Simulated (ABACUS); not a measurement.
# Energy of GaBi along an even scaling of the cell

System: GaBi (F-43m, 2 atoms in the cell).
Method: Kohn-Sham DFT of a periodic cell, PBE, PseudoDojo NC SR 0.4.1 PBE standard, no spin polarisation (ABACUS 3.10.1).

The 7 runs differ only in the geometry, by an even scaling of the cell at fixed fractional positions. The structure derives from a Materials Project entry.

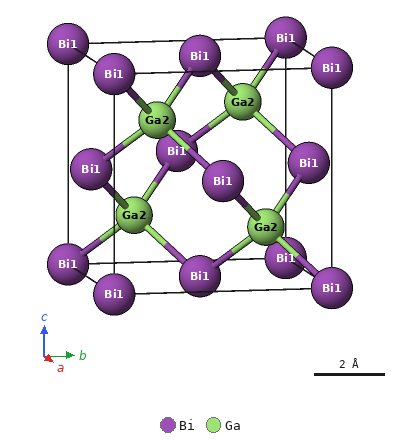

Figure 1. The structure of run 4 (ball-and-stick view of the cell 4 times as large as that of the calculation, set on its symmetry axes, seen slightly off an axis; atoms are numbered from 1 in the order of the input).

## Input of run 4
```
INPUT_PARAMETERS
suffix              GaBi
calculation         scf
basis_type          pw
pseudo_dir          ./
symmetry            1
dft_functional      pbe
ecutwfc             81
pseudo_rcut         10
nspin               1
nbands              18
ks_solver           dav
smearing_method     fd
smearing_sigma      0.00367493
scf_thr             1e-08
scf_nmax            100
mixing_type         broyden
mixing_beta         0.7
cal_force           1
cal_stress          1
kpar                4
```

## File STRU of run 4
```
ATOMIC_SPECIES
Bi 208.9804 Bi.upf
Ga 69.7230 Ga.upf

LATTICE_CONSTANT
1.8897261246

LATTICE_VECTORS
0.0000000000 3.1826642500 3.1826642500
3.1826642500 0.0000000000 3.1826642500
3.1826642500 3.1826642500 0.0000000000

ATOMIC_POSITIONS
Direct

Bi
0.0
1
0.0000000000 0.0000000000 0.0000000000 1 1 1

Ga
0.0
1
0.7500000000 0.7500000000 0.7500000000 1 1 1
```

## File KPT of run 4
```
K_POINTS
0
Gamma
7 7 7 0 0 0
```

Command:
```bash
OMP_NUM_THREADS=1 mpirun -np 4 abacus > log
```

Lattice vectors (Å) and fractional positions of run 4:
```
   0.000000    3.182664    3.182664
   3.182664    0.000000    3.182664
   3.182664    3.182664    0.000000
Bi  0.000000  0.000000  0.000000
Ga  0.750000  0.750000  0.750000
```

Run 5 differs from it as follows:
```diff
-0.0000000000 3.1826642500 3.1826642500
-3.1826642500 0.0000000000 3.1826642500
-3.1826642500 3.1826642500 0.0000000000
+0.0000000000 3.2037421110 3.2037421110
+3.2037421110 0.0000000000 3.2037421110
+3.2037421110 3.2037421110 0.0000000000
```

## Results, with one run withheld

```tsv
run	volume per atom (Å³)	free energy per atom, from the lowest run given (meV)	pressure (GPa)
1	30.304	45.93	4.79
2	30.949	28.94	3.66
3	31.594	16.26	2.64
4	32.238	7.47	1.73
5	32.883	?	?
6	33.528	0.00	0.17
7	34.173	0.64	−0.49
```

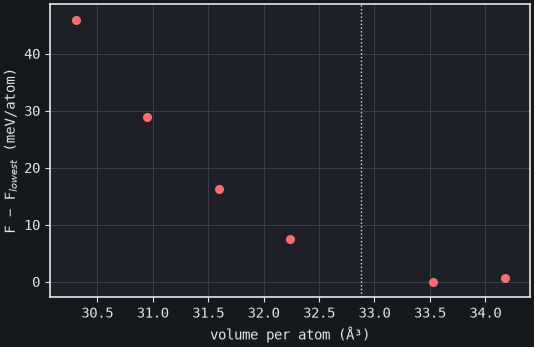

Figure 2. Free energy per atom of the runs given; the dotted line marks run 5.

Estimate the energy of run 5 from the others.

A cubic polynomial in V^(−2/3) (the Birch–Murnaghan form), fitted to the 6 runs given, misses them by at most 0.01 meV per atom. With x = V^(−2/3) − 0.09904 Å⁻², it reads F = 9.2506 + 5904.6 x + 9.4012e+05 x² + 2.4283e+06 x³ (meV per atom). At run 5 it gives 2.17 meV per atom, and the run itself gives 2.17. The slope of the fit gives a pressure −dF/dV of 0.92 GPa there, and the run prints 0.91 GPa. The fit has its minimum at 33.693 Å³ per atom, where V d²F/dV² gives 35.6 GPa: the bulk modulus at this level, since symmetry fixes the shape and the positions.

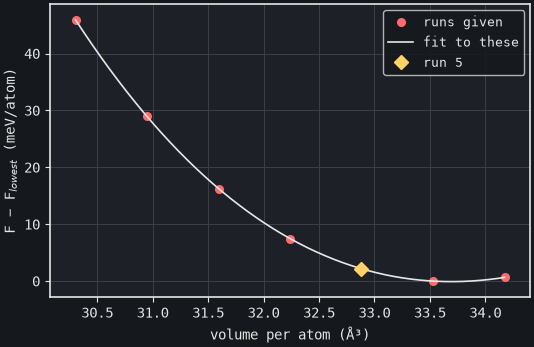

Figure 3. The fit and the withheld run.

## Some lines of the output (run 5)
```
[...]
                          Volume (Bohr^3) = 443.812
                             Volume (A^3) = 65.7661
 E_Fermi        0.5414035906         7.3661737494
 E_Fermi        0.5474897953         7.4489808133
 E_Fermi        0.5519821970         7.5101030741
 E_Fermi        0.5530203393         7.5242277249
 E_Fermi        0.5532377701         7.5271860220
 E_Fermi        0.5532767680         7.5277166165
 E_KS(sigma->0) -317.0459736397      -4313.6317694580
 E_Fermi        0.5533154600         7.5282430475
 final etot is -4313.6342422 eV
 EFERMI = 7.5282430475 eV
 TOTAL-PRESSURE: 9.050851 KBAR
 !FINAL_ETOT_IS -4313.6342422394454843 eV
```

Notes: Spin–orbit coupling is left out, which matters for Bi.

Timing: 7 timed runs behind this (PBE equation of state; inputs of 2 atoms) took 5.4 to 6.4 s of wall time each (median 6.2 s), on 4 MPI ranks of AMD EPYC 9R14 (Zen 4). The hosts were shared with other jobs.
